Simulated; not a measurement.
```cif
data_structure
_symmetry_space_group_name_H-M 'P 1'
_symmetry_Int_Tables_number 1
_cell_length_a 5.4620
_cell_length_b 5.4620
_cell_length_c 5.4620
_cell_angle_alpha 90.000
_cell_angle_beta 90.000
_cell_angle_gamma 90.000
_cell_volume 162.95
loop_
_atom_site_label
_atom_site_type_symbol
_atom_site_fract_x
_atom_site_fract_y
_atom_site_fract_z
_atom_site_occupancy
Ca1 Ca 0.00000 0.00000 0.00000 1
Ca2 Ca 0.50000 0.50000 0.00000 1
Ca3 Ca 0.50000 0.00000 0.50000 1
Ca4 Ca 0.00000 0.50000 0.50000 1
F1 F 0.25000 0.25000 0.25000 1
F2 F 0.75000 0.75000 0.25000 1
F3 F 0.75000 0.25000 0.75000 1
F4 F 0.25000 0.75000 0.75000 1
F5 F 0.75000 0.25000 0.25000 1
F6 F 0.25000 0.75000 0.25000 1
F7 F 0.25000 0.25000 0.75000 1
F8 F 0.75000 0.75000 0.75000 1
```

Space group Fm-3m.

These are results of DFT r2SCAN, scalar-relativistic, plane waves, PAW, not measurements.

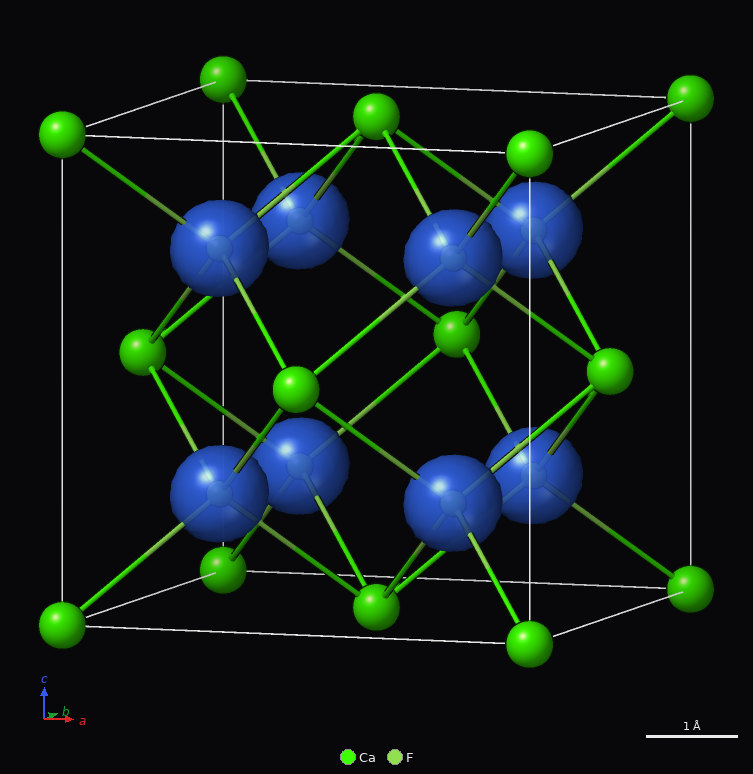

CaF₂. Density of the Kohn–Sham states from −21.3 to −20.3 eV about the valence-band maximum (a separate group of bands (semicore or deep states)), scaled to one electron a cell: blue surface at 0.2 1/Å³, in the conventional cell seen slightly off an axis.

The plotted fields are those of the smooth pseudo-waves, so they aren't physical inside the PAW spheres.

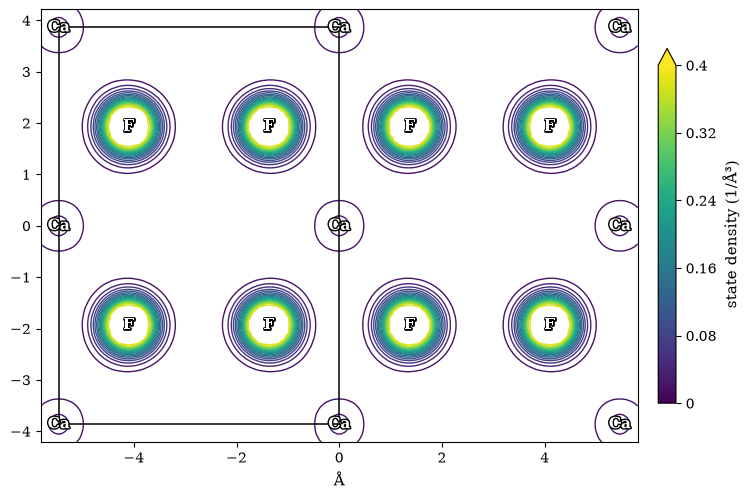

Second picture: a map on the (011) plane of the conventional cell.

> Which atoms and orbitals make up these states?

Löwdin projections on the PAW files' atomic orbitals give F 2s (90 %).
In space (atomic cells sized by Bader volumes) the density divides as F about 95 % and Ca little.
It nearly vanishes midway along the shortest Ca–F contact.
The group holds 4 electrons when full, in the cell of the calculation (3 atoms).
Little of the density lies between the atoms' surroundings.

Time and hardware: of two timed runs behind this (inputs of 3 atoms), the shorter took 4.2 s of wall time and the longer 14 s, on one thread of Arm Neoverse V1. Launch command: `dft run input.yaml --threads 1 --pin off --max-ram 2560MiB --backend cpu --events-out ev --progress --plain --runs-dir out`. The hosts were shared with other jobs. The program was a development build.
